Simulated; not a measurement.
```xyz
8
Lattice="6.1827 0.0000 0.0000 0.0000 0.0000 -6.1827 0.0000 6.1827 0.0000" Properties=species:S:1:pos:R:3 pbc="T T T"
Hg    3.0913    0.0000   -3.0913
Hg    0.0000    3.0913   -3.0913
Hg    0.0000    0.0000    0.0000
Hg    3.0913    3.0913    0.0000
Se    4.6370    1.5457   -4.6370
Se    1.5457    4.6370   -4.6370
Se    1.5457    1.5457   -1.5457
Se    4.6370    4.6370   -1.5457
```

Space group F-43m.

Method: DFT r2SCAN, scalar-relativistic, plane waves, PAW.

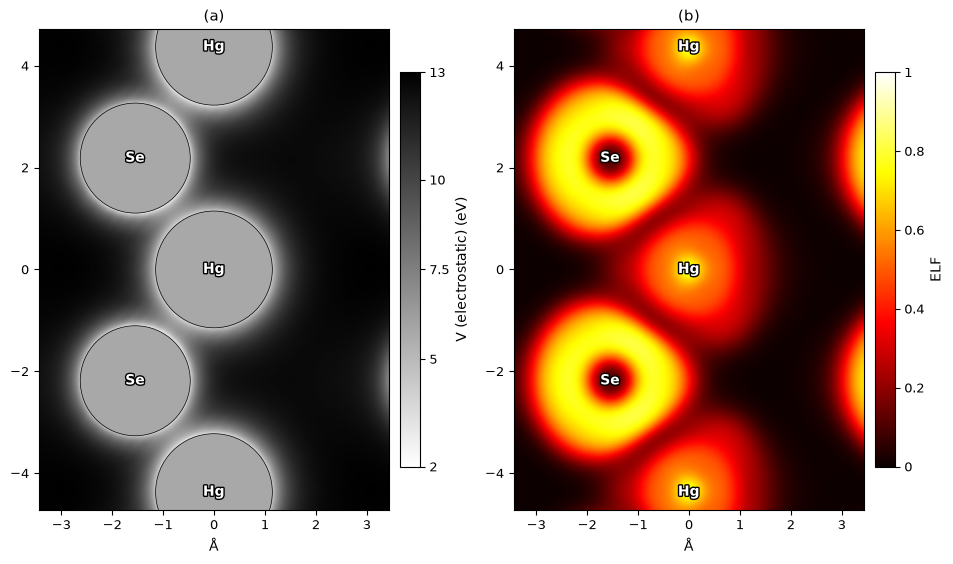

HgSe. (a) electrostatic potential (local pseudopotential plus Hartree) felt by an electron; (b) electron localisation function on the (110) plane of the conventional cell. Grey discs cover the atomic cores in the potential map.

In a PAW calculation such maps are meaningful between the atoms, not at the nuclei.

Question: Interpret the plot.

Answer:
- Atoms in the plane: Hg and Se.
- Hg–Se (2.68 Å): the ELF is about 0.35 at the midpoint and 0.20 at its lowest between the atoms.
- The features right at Hg lie inside the PAW spheres, where the map follows smoothed inner orbitals and isn't to be read closely.
- Outside the cores the potential energy rises away from the atoms and is highest about 2.6 Å from the nearest atoms; its zero is arbitrary.

Question: Metal or insulator at this level of theory?

Answer: It has no gap at the Fermi level at this level of theory.

Run time: the r2SCAN cell relaxation behind this (2 atoms in its input) took 1.8 min on one thread of Arm Neoverse V2. Launch command: `dft run input.yaml --threads 1 --pin off --max-ram 2048MiB --backend cpu --events-out ev --progress --plain --runs-dir out`. The host was shared, so the time is rough. The program was a development build.
